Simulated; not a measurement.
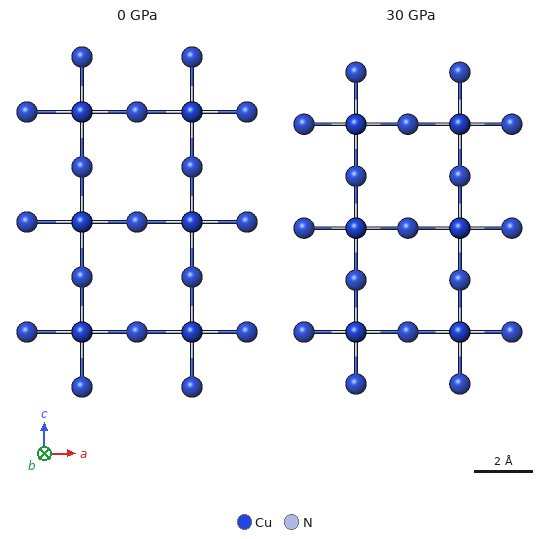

Crystalline Cu3N (set up in Pm-3m), relaxed (cell and atoms) at several target pressures. The picture shows the first and the last member. Style: ball-and-stick. Shown: the cell of the calculation, repeated 1 × 1 × 2 with one cell outlined, along the b axis.

Computed with an electronic-structure code: PBE, built-in PAW. Settings: plane-wave cutoff 420 eV; k-point mesh 5 × 5 × 5; occupations fermi-dirac; smearing width 0.05 eV; no spin polarisation; cell and atoms relaxed; force threshold 0.01 eV/Å.

```tsv
pressure (GPa)	volume (Å³/atom)	a (Å)
0	13.986	3.825
2	?	?
5	13.458	3.776
10	13.016	3.734
20	12.321	3.666
30	11.784	3.612
```

**Fill in the missing row.**

Murnaghan's form V = V₀(1 + B′P/B₀)^(−1/B′), with V₀ = 13.986 Å³ from the row at zero pressure, fits the other rows with B₀ = 119 GPa and B′ = 4.23 (largest miss 0.003 Å³). At 2 GPa it gives 13.986 × (1 + 4.23 × 2/119)^(−1/4.23) = 13.761 Å³ per atom. The calculation gives 13.763 Å³/atom (a = 3.804 Å). The estimate is 0.002 Å³/atom too low. From the first member to the last: Cu–Cu 2.704 → 2.554 Å, Cu–N 1.912 → 1.806 Å.

The whole series:

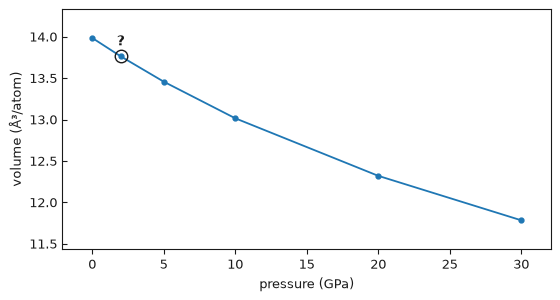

Time and hardware: 6 timed runs behind this (PBE cell relaxation; inputs of 4 atoms) took 6 to 10 s of wall time each (median 8.1 s), on 2 threads of Intel Xeon Platinum 8259CL (Skylake/Cascade Lake). The hosts were shared with other jobs. The program was a development build.
